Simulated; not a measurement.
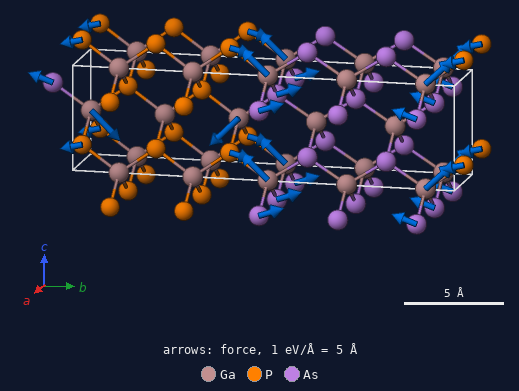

Starting geometry of an interface cell of composition Ga2AsP with the computed forces as blue arrows. A ball-and-stick model of the cell of the calculation, reduced to other axes, seen slightly off an axis. Lengths and directions refer to the drawn axes.

Case: coherent stack.

Theory: DFT PBEsol, scalar-relativistic, plane waves, PAW. (plane-wave cutoff 420 eV; k-point mesh 9 × 7 × 2; occupations gaussian; smearing width 0.02 eV; no spin polarisation; cell relaxed at fixed a, b, gamma; force threshold 0.02 eV/Å; at most 70 steps)

> Is this structure relaxed? If not, where do the atoms go?

It isn't relaxed: the largest force vector, on Ga atoms, is 0.44 eV/Å. The final displacements follow the starting forces only in part (cosine between the two patterns 0.63). The largest moves relative to the cell, 0.037 Å, are those of Ga atoms. By element the largest moves are Ga 0.037 Å, As 0.020 Å, P 0.019 Å. The volume changes by −0.1 %, with a unchanged at 3.846 Å, b 19.879 → 19.862 Å (−0.1 %), c unchanged at 5.438 Å. Near-neighbour distances that change, for instance: Ga–P 2.392 → 2.350 Å, As–Ga 2.392 → 2.433 Å, Ga–P 2.355 → 2.345 Å, As–Ga 2.390 → 2.398 Å. After 2 accepted moves (3 points after the start) the energy has fallen by 33.1 meV per cell of the calculation. The largest force component goes from 0.31 to 0.011 eV/Å. The pressure goes from 2.17 to 2.21 GPa. The SCF was repeated once at an unchanged geometry on a basis and grid sized afresh for the cell, which shifted the energy by 0.1 meV per cell of the calculation at most.

Cost: the PBEsol cell relaxation behind this (20 atoms in its input) took 17 min (wall time) on 2 threads of Arm Neoverse V2, with a peak memory of 2.7 GiB. The command was `dft run input.yaml --threads 2 --pin off --max-ram 5120MiB --backend cpu --events-out ev --progress --plain --runs-dir out`. The host was shared, and the program was a development build.
